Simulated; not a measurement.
Structure data:

```
Hf La Al Ge
1.0
     4.31075    8.62151    0.00000
    -8.62151    4.31075    0.00000
     2.15538   -6.46613    7.36568
Hf La Al Ge
1 9 10 10
Direct
  0.00000 0.00000 0.00000
  0.19557 0.59735 0.99545
  0.39821 0.19501 0.99177
  0.59341 0.79688 0.99180
  0.79963 0.39820 0.99541
  0.84703 0.54140 0.48879
  0.04683 0.14557 0.49665
  0.24561 0.74571 0.49133
  0.44971 0.35120 0.49665
  0.64172 0.94764 0.48884
  0.36853 0.98711 0.15547
  0.58094 0.58116 0.16212
  0.78683 0.16843 0.15542
  0.97709 0.79082 0.15922
  0.18198 0.36849 0.15917
  0.42966 0.13201 0.65928
  0.64648 0.74015 0.66723
  0.83013 0.33020 0.66014
  0.02101 0.92737 0.66709
  0.22966 0.52752 0.65926
  0.20798 0.81059 0.82507
  0.41417 0.41440 0.82880
  0.61660 0.01447 0.82501
  0.81812 0.61822 0.82858
  0.00999 0.21026 0.82857
  0.86542 0.76456 0.32922
  0.06409 0.35452 0.32251
  0.25834 0.96804 0.32253
  0.46368 0.56487 0.32934
  0.66133 0.16151 0.32278
```

Question: What would you see if this were drawn?

Answer: The formula is La9HfAl10Ge10. The cell has 30 atoms, namely 9 La, 1 Hf, 10 Al, 10 Ge. About every Hf there are six Al and six Ge (3.15 to 3.18 Å to Al, 3.16 to 3.28 Å to Ge). Each La has six Al and six Ge (3.21 to 3.40 Å to Al, 3.24 to 3.34 Å to Ge). The bonds build a three-dimensional framework.

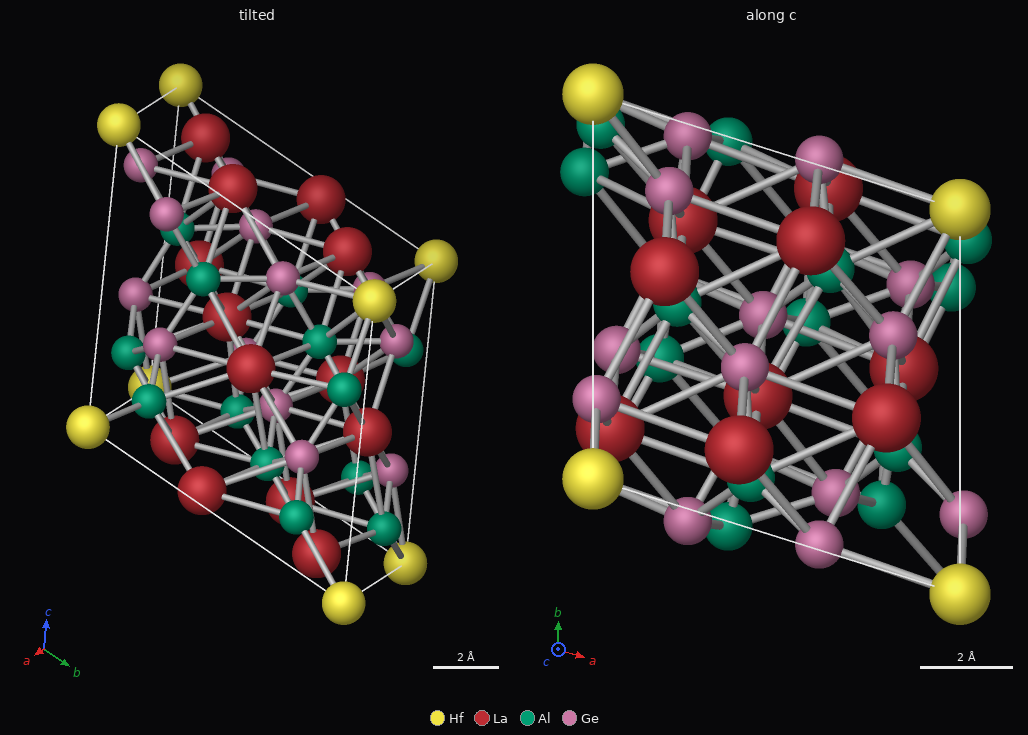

View slightly off an axis and along the c axis, drawn as a ball-and-stick model. The frame is the simulation cell; atoms at its boundary are shown with their periodic copies. Colours: lanthanum red, hafnium yellow, aluminium teal, germanium pink.

It derives from a structure as deposited in the Crystallography Open Database, repeated into a supercell with a point defect put in. The atoms were relaxed in a fixed cell with DFT PBEsol, scalar-relativistic, plane waves, PAW.

Run time: the PBEsol relaxation behind this (30 atoms in its input) needed 4.8 min of wall time on 8 threads of Arm Neoverse V2, with a peak memory of 5.1 GiB. Launch command: `dft run input.yaml --threads 8 --pin off --max-ram 14336MiB --backend cpu --events-out ev --progress --plain --runs-dir out`. The host was shared, so the time is rough. The program was a development build.
